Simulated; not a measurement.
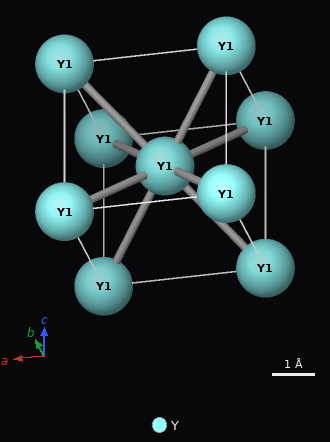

The structure of run A (ball-and-stick view of the cell 2 times as large as that of the calculation, set on its symmetry axes, seen at an oblique angle; atoms are numbered from 1 in the order of the input). Near neighbours in the crystal (not all of them lie inside the picture): Y has 8 Y at 3.50 Å.

## Mending a geometry relaxation on Y

System: Y (1 atom in the cell).
Method of run A: DFT, PBE, plane waves, PAW.

The structure was made by swapping elements on the sites of another compound; it need not be a known phase. Text and figures count atoms from 1; the logs count them from 0 in places.

### Input file, run A
```yaml
crystal:
  lattice:
    - [-2.0210925601, 2.0210925601, 2.0210925601]
    - [2.0210925601, -2.0210925601, 2.0210925601]
    - [2.0210925601, 2.0210925601, -2.0210925601]
  atoms:
    - { symbol: "Y", position: [0.0, 0.0, 0.0] }
basis:
  ecutwfc: 420
kpoints:
  mp_grid: { grid: [14, 14, 14] }
hamiltonian:
  xc: pbe
scf:
  occupations: { method: gaussian, width: 0.1 }
  convergence: { dr2_threshold: -1.0e-06 }
  max_iter: 80
output:
  forces: true
  eigenvalues: true
  stress: true
relax:
  adjacent_minimum: "off"
  f_tol: 0.01
  max_steps: 60
  cell: { stress_tol: 0.1 }
```

Command:
```bash
dft run input.yaml --threads 1 --pin off --max-ram 2560MiB --backend cpu --events-out ev --progress --plain --runs-dir out
```

Hardware: 1 thread of Intel Xeon (Granite Rapids), 192 GiB of memory available, shared host.

### Output (run A)
```
Error: invalid value for `scf.convergence.dr2_threshold`: must be finite and > 0; got -0.000001 eV
```

### What should be changed in this input?

A setting was made wrong on purpose: a threshold that can't be met (`scf.convergence.dr2_threshold`). The program refused the input: “invalid value for `scf.convergence.dr2_threshold`: must be finite and > 0; got -0.000001 eV”

A run of the same system that converges differs from this input as follows (lines with − go, lines with + come):
```diff
-  convergence: { dr2_threshold: -1.0e-06 }
-  max_iter: 80
```

### Output, shortened to warnings, some set-up lines, iterations and results (run B)
```
Basis set: ecut = 420 eV, 627 PW (Γ), exchange–correlation on 48×48×48 points (8 copies of the dense FFT grid, shifted against one another)
Symmetry: 48 space group operations
k-points: 104 of 2744
Initial density: superposition of atomic densities (neutral atoms: chi_scale 0, normalization atom), corrected by the library's trained network
[...]
SCF iter   1: F=—  HF=-3848.550857 eV  |F-HF|=—  |Δ(HF+E_count)|=         —  Δρ=1.54e-3  dr2=3.67e-4  ethr=1.77e-3  ⟨swp⟩=5.0  Hψ=5905  notcnv=0
SCF iter   2: F=—  HF=-3848.551086 eV  |F-HF|=—  |Δ(HF+E_count)|=   2.29e-4  Δρ=9.45e-4  dr2=1.45e-4  ethr=3.34e-6  ⟨swp⟩=2.1  Hψ=2345  notcnv=0
SCF iter   3: F=—  HF=-3848.551247 eV  |F-HF|=—  |Δ(HF+E_count)|=   1.61e-4  Δρ=1.40e-4  dr2=8.70e-6  ethr=1.32e-6  ⟨swp⟩=2.9  Hψ=1478  notcnv=0
SCF iter   4: F=—  HF=-3848.551244 eV  |F-HF|=—  |Δ(HF+E_count)|=   2.87e-6  Δρ=7.90e-5  dr2=1.55e-6  ethr=7.91e-8  ⟨swp⟩=2.3  Hψ=1405  notcnv=0
SCF iter   5: F=-3848.551244 eV  HF=-3848.551244 eV  |F-HF|=1.38e-8  |Δ(HF+E_count)|=   1.10e-7  Δρ=1.18e-5  dr2=2.90e-8  ethr=1.41e-8  ⟨swp⟩=2.1  Hψ=1518  notcnv=0
SCF iter   6: F=-3848.551244 eV  HF=-3848.551244 eV  |F-HF|=1.84e-9  |Δ(HF+E_count)|=   5.79e-9  Δρ=4.02e-6  dr2=3.40e-9  ethr=2.64e-10  ⟨swp⟩=2.4  Hψ=3385  notcnv=0
SCF 1 converged in 6 iterations: F = -3848.551244 eV  dr2 = 3.40e-9
relax step   1: F+E_penalty+E_count = -3848.55124424 eV  Δ(F+E_penalty+E_count) = +0.000e0 eV  max|allowed force component| = 0.000e0 eV/Å  Δτ_max = 0.0000 Å  P = -0.062 GPa  …
SCF iter   1: F=—  HF=-3848.551244 eV  |F-HF|=—  |Δ(HF+E_count)|=         —  Δρ=3.91e-6  dr2=3.27e-9  ethr=5.44e-8  ⟨swp⟩=3.0  Hψ=9086  notcnv=0
SCF iter   2: F=—  HF=-3848.551244 eV  |F-HF|=—  |Δ(HF+E_count)|=   9.65e-8  Δρ=2.17e-6  dr2=9.61e-10  ethr=2.97e-11  ⟨swp⟩=2.0  Hψ=1630  notcnv=0
SCF iter   3: F=-3848.551244 eV  HF=-3848.551244 eV  |F-HF|=4.55e-12  |Δ(HF+E_count)|=  2.06e-10  Δρ=2.54e-7  dr2=1.55e-11  ethr=1.00e-12  ⟨swp⟩=3.0  Hψ=4272  notcnv=0
SCF 2 converged in 3 iterations: F = -3848.551244 eV  dr2 = 1.55e-11
relax step   2: F+E_penalty+E_count = -3848.55124424 eV  Δ(F+E_penalty+E_count) = -9.209e-10 eV  max|allowed force component| = 0.000e0 eV/Å  Δτ_max = 0.0000 Å  P = -0.062 …
basis re-selected at this cell: Δ(F+E_penalty+E_count) = -9.209e-10 eV, ΔP = +0.000 GPa vs the last step (what re-selecting the basis moved, of the pressure what is left beyond the Pulay correction that the steps carried, after the strain that the cell walked since its last selection, with what the …
SCF converged after 3 iterations
Free energy (F): -3848.551244 eV
Harris-Foulkes:  -3848.551244 eV  (|F-HF|=4.55e-12)
Internal energy: -3848.538710 eV  (E = F + TS)
E sigma→0 (E₀):  -3848.544977 eV
Entropy (-TS):   -0.012534 eV (-12.534 meV/atom)
Fermi energy:    9.410618 eV
--- Per-component energies (eV) ---
  E_band       = -122.811784
  E_kinetic    = 304.330473
  E_local      = -615.301448  (includes V_loc(G=0)·N_el)
  E_nonlocal   = 50.072539
  E_hartree    = 194.857793
  E_xc         = -172.812667
  E_vxc        = -198.365188  (∫ρ·V_xc dr)
  E_paw        = -2825.351674  (= ΣΔE_a)
  E_vpaw       = -53.263801  (= ΣTr[D̂ρ^β])
  E_aug_tail   = 0.000003  (compensation charges beyond the density's cutoff)
  E_ewald      = -784.333728
  E_smearing   = -0.012534  (= −TS)
  E_closure    = 0.000000  (closes the sum)
  Σ components = -3848.551244   (vs F -3848.551244, Δ=0.00e0)
--- Forces (eV/Å), atoms counted from 1 ---
  atom   1  Y      0.00000000    -0.00000000    -0.00000000
  max |Σ_I F_I| component: 5.92e-31 eV/Å
--- Stress (GPa, compression-positive) ---
       -0.062068      -0.000000       0.000000
       -0.000000      -0.062068      -0.000000
       -0.000000      -0.000000      -0.062068
  P = ⅓ Tr σ = -0.0621 GPa (-0.621 kbar)
--- Relaxed structure (1 steps of the walk, 1 accepted, 1 SCFs on fresh bases) ---
  F+E_penalty+E_count = -3848.55124424 eV   max|allowed force component| = 0.000e0 eV/Å   (the final SCF, on the basis selected at the relaxed cell)
  cell:  # Å, volume = 33.0232 Å³
    - [-2.0210925601, 2.0210925601, 2.0210925601]
    - [2.0210925601, -2.0210925601, 2.0210925601]
    - [2.0210925601, 2.0210925601, -2.0210925601]
  atoms:
    - { symbol: Y, position: [0.0, 0.0, 0.0] }
```

### The two runs side by side

```csv
quantity,run A,run B
outcome,refused,converged
free energy per atom (eV),–,−3848.5512
gap on the mesh (eV),–,0.00
pressure (GPa),–,−0.06
volume per atom (Å³),–,33.02
largest force (eV/Å),–,0.000
SCF iterations,–,9
irreducible k-points,–,104
```
